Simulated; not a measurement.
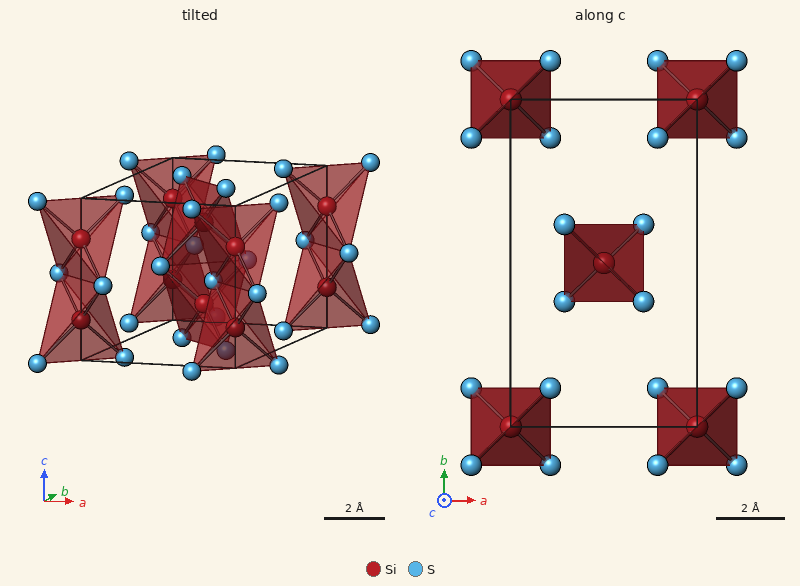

Structure drawing (polyhedral), viewed slightly off an axis and along the c axis. The parallelepiped is the conventional unit cell. Some neighbours outside the box are added.

SiS2, space group Ibam (No. 72), a = 5.487 Å, b = 9.636 Å, c = 5.523 Å, α = 90.00°, β = 90.00°, γ = 90.00°. Origin of the cell: a structure as deposited in the Crystallography Open Database. Earlier steps of the study may have refined or changed the cell and positions. It went into a calculation with the program.

This one geometry was computed with an electronic-structure code (DFT, plane waves, PAW) at six levels of theory: PBE, r2SCAN, dielectric-dependent PBE0 (fraction 1/eps_inf of PBE), HSE06, PBE0 and LDA.

Which level gives the highest pressure at this volume, and what does that say about its equilibrium volume?

Answer. Highest: PBE (2.4 GPa), which points to the largest equilibrium volume. Lowest, with the smallest volume: LDA (-0.9 GPa). Levels within 0.5 GPa of each other can't be told apart.

How does the band gap change with the level of theory?

Answer. LDA: a gap of 2.52 eV, indirect; PBE: a gap of 2.73 eV, indirect; r2SCAN: a gap of 3.12 eV, indirect; HSE06: a gap of 3.83 eV, indirect; dielectric-dependent PBE0 (fraction 1/eps_inf of PBE): a gap of 4.52 eV, indirect; PBE0: a gap of 4.57 eV, indirect.

Collect the results in a table.

Answer.
| level | cutoff (eV) | k-mesh of the run's cell | gap (eV) | pressure (GPa) |
| --- | --- | --- | --- | --- |
| PBE | 420 | 6×6×6 | 2.73 | 2.4 |
| r2SCAN | 500 | 6×6×6 | 3.12 | 0.5 |
| dielectric-dependent PBE0 (fraction 1/eps_inf of PBE) | 420 | 4×4×4 | 4.52 | 0.6 |
| HSE06 | 420 | 4×4×4 | 3.83 | 0.6 |
| PBE0 | 420 | 4×4×4 | 4.57 | 0.5 |
| LDA | 420 | 6×6×6 | 2.52 | -0.9 |

Gaps are taken on the k-mesh, the band path or extra points of each run.

Cost: 6 timed runs behind this (inputs of 6 atoms) took 3.4 s to 2.1 min of wall time each (median 19 s), on 2 threads of AMD EPYC 7R13 (Zen 3), plus one NVIDIA H100 GPU for 3 of the runs. Among them: LDA single point, 3.4 s on 2 threads; PBE band structure, 6 s on 2 threads; r2SCAN single point, 8 s on 2 threads; HSE06 single point, 31 s on one NVIDIA H100 GPU, with 2 threads; PBE0 single point, 80 s on one NVIDIA H100 GPU, with 2 threads. The times give a sense of scale, and aren't a controlled comparison. The hosts were shared, so the times are rough. The program was a development build.
